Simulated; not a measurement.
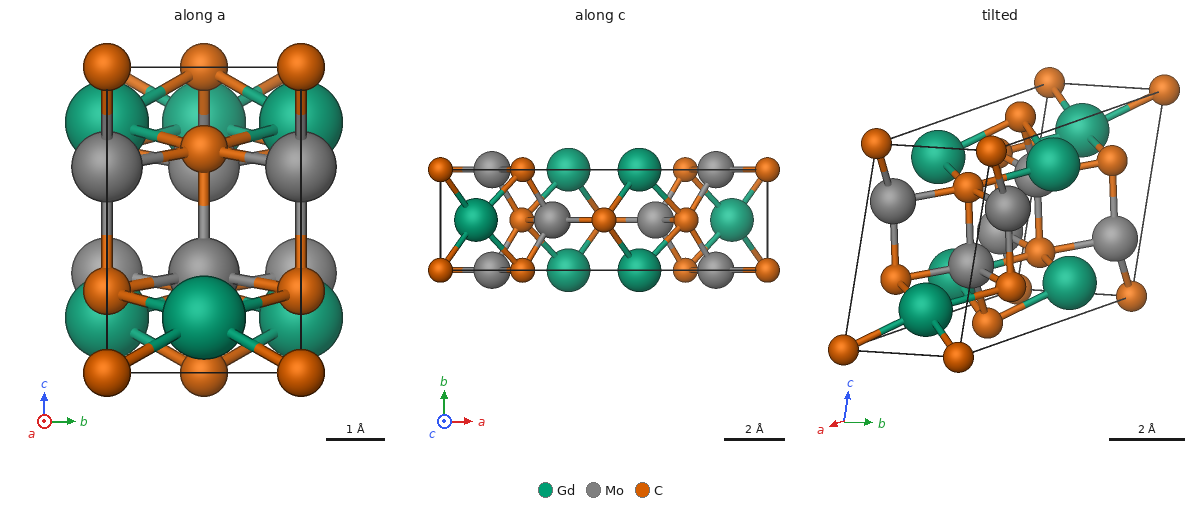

This ball-and-stick model is shown along the a axis, along the c axis and slightly off an axis. The outline marks the conventional unit cell.

Lattice: a = 11.87 Å, b = 3.36 Å, c = 5.76 Å, α = 90.00°, β = 113.11°, γ = 90.00°.

Question: Count the atoms and give the formula.

Answer: Gd2Mo2C3. The cell holds 4 Gd, 4 Mo, 6 C, counting shared atoms by their share.

Question: State the lattice type.

Answer: Base-centred monoclinic.

Question: State the space group and its number.

Answer: C2/m (No. 12), with Gd on 4i, Mo on 4i, C on 4i and C on 2a.

Question: Describe the environment of the Mo atoms.

Answer: Each Mo has four C at about 2.1 to 2.2 Å. Some metal-metal contacts may not be counted.

The structure comes from a measured structure from the Crystallography Open Database. Earlier steps of the study may have refined or changed the cell and positions. It went into a calculation with the program.

Timing: the run behind this (7 atoms in its input) took 23 s of wall time on 2 threads (processor not recorded). Command: `dft run input.yaml --threads 2 --pin off --max-ram 5120MiB --backend cpu --events-out ev --progress --plain --runs-dir out`. The program was a development build.
